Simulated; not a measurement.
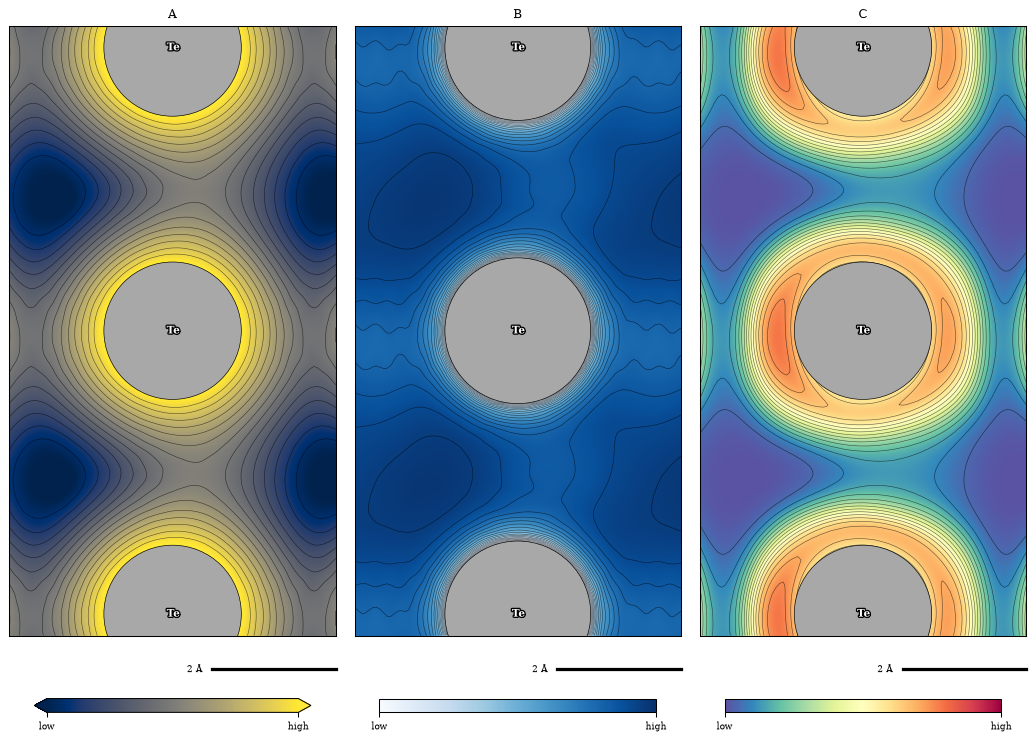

MgCdTe$_{2}$: 3 fields on the (001) plane of the conventional cell, with unlabelled colour scales. Grey discs cover the atomic cores.

Space group P1; a cell that goes back to a database of computed crystals (as listed there, or changed since), not necessarily the ambient phase; not relaxed (largest force 0.3 eV/Å).

Computed with an electronic-structure code, DFT PBEsol, scalar-relativistic, plane waves, PAW.

> Which field does each panel show? The fields are: electron localisation function, electrostatic potential energy of an electron and valence pseudo-density.

Panel A: valence pseudo-density. Panel B: electrostatic potential energy of an electron (low next to the atoms, rising into the space between them). Panel C: electron localisation function.

Cost: the PBEsol single point behind this (4 atoms in its input) needed 1.9 min of wall time on one thread of Arm Neoverse N1, with a peak memory of 0.62 GiB. The host was shared, and the program was a development build.
